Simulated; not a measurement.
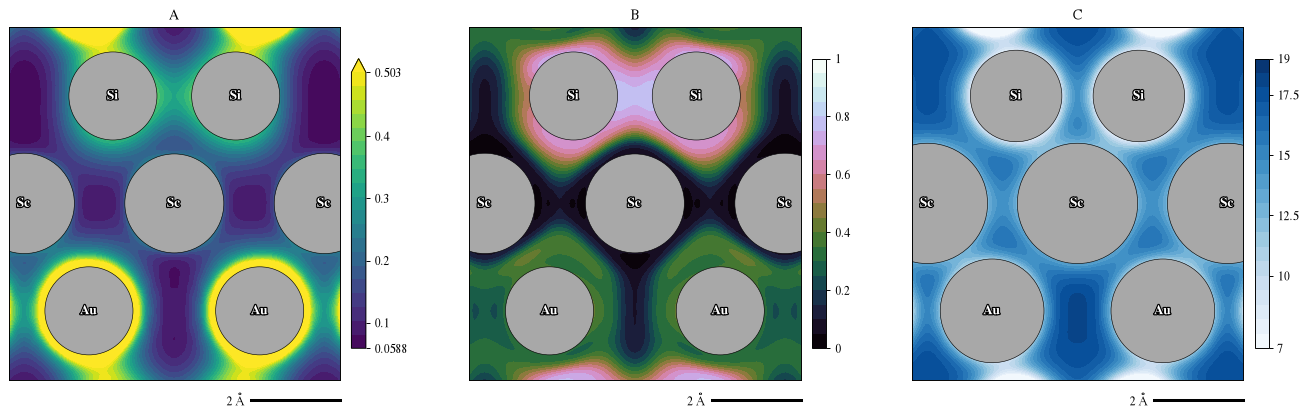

ScSiAu: 3 fields on the (110) plane of the conventional cell, with unlabelled colour scales. Grey discs cover the atomic cores.

Space group P-6m2; changed on purpose from its base cell (volume × 0.97, shape and atoms relaxed); computed pressure about 4 GPa in this cell.

Theory: DFT r2SCAN, scalar-relativistic, plane waves, PAW.

Q: The panels show electron localisation function, electrostatic potential energy of an electron and valence pseudo-density in some order. Assign them.

A: Panel A: valence pseudo-density. Panel B: electron localisation function. Panel C: electrostatic potential energy of an electron (low next to the atoms, rising into the space between them). From the grid: Sc–Si (2.79 Å): ρ is about 0.21 e/Å³ halfway; the ELF peaks at about 0.65 in the valence shell of Si, 1.0 Å from its nucleus, and is about 0.30 at the midpoint. Sc–Au (2.82 Å): ρ is about 0.28 e/Å³ halfway, with its minimum of 0.24 e/Å³ about 1.2 Å from Sc; the ELF is about 0.35 at the midpoint.

Time and hardware: the r2SCAN fixed-volume relaxation behind this (6 atoms in its input) took 2.9 min of wall time on one thread of Intel Xeon Platinum 8488C (Sapphire Rapids). The host was shared, and the program was a development build.
